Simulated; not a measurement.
System: ZrS₃ (space group P2_1/m).

Calculation: plane-wave DFT, no spin polarisation; energies at scaled volumes of the given cell, shape and fractions fixed, counted from the fit's minimum, third-order Birch-Murnaghan fit. All runs: no spin polarisation.

```tsv
setting	value
k mesh	5×7×3
occupations	Fermi–Dirac
smearing width	0.05 eV
potentials	built-in PAW
```

Settings that differ: r2SCAN: density cutoff 2000 eV, wave cutoff 500 eV; PBEsol: density cutoff 1680 eV, wave cutoff 420 eV.

What does the calculation give for the energy against volume, with one curve for each functional? The cases: r2SCAN; PBEsol.

The fitted equilibrium volumes, smallest first, are PBEsol 21.013, r2SCAN 21.604 Å³/atom. The fitted bulk moduli, smallest first, are r2SCAN 96.6, PBEsol 97.7 GPa.

r2SCAN:
| volume (Å³/atom) | energy (meV/atom) |
| --- | --- |
| 20.27 | 27.86 |
| 20.70 | 12.35 |
| 21.13 | 3.28 |
| 21.56 | 0.03 |
| 21.99 | 2.02 |
| 22.42 | 8.76 |
| 22.85 | 19.76 |

PBEsol:
| volume (Å³/atom) | energy (meV/atom) |
| --- | --- |
| 20.27 | 8.62 |
| 20.70 | 1.49 |
| 21.13 | 0.19 |
| 21.56 | 4.15 |
| 21.99 | 12.82 |
| 22.42 | 25.75 |
| 22.85 | 42.49 |

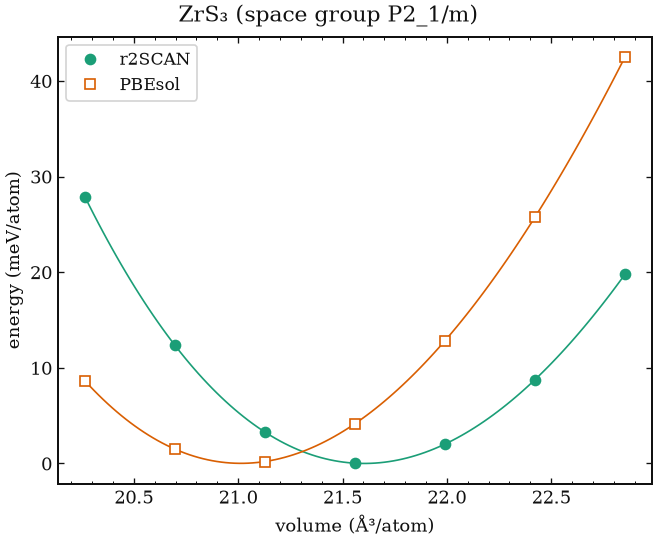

Note: the atomic fractions, and in a volume scan the shape, are frozen while scaling, which makes layered, chain and framework solids too stiff.

Wall-clock times with 8 atoms in the input: PBEsol single point (7 runs), 3.6 to 5.5 s each; r2SCAN single point (7 runs), 7.6 to 14 s each; PBEsol equation of state, 29 s; r2SCAN equation of state, 69 s. They ran on 4 threads of Arm Neoverse V1. Each time covers all that its run computed. The hosts were shared, and the program was a development build.
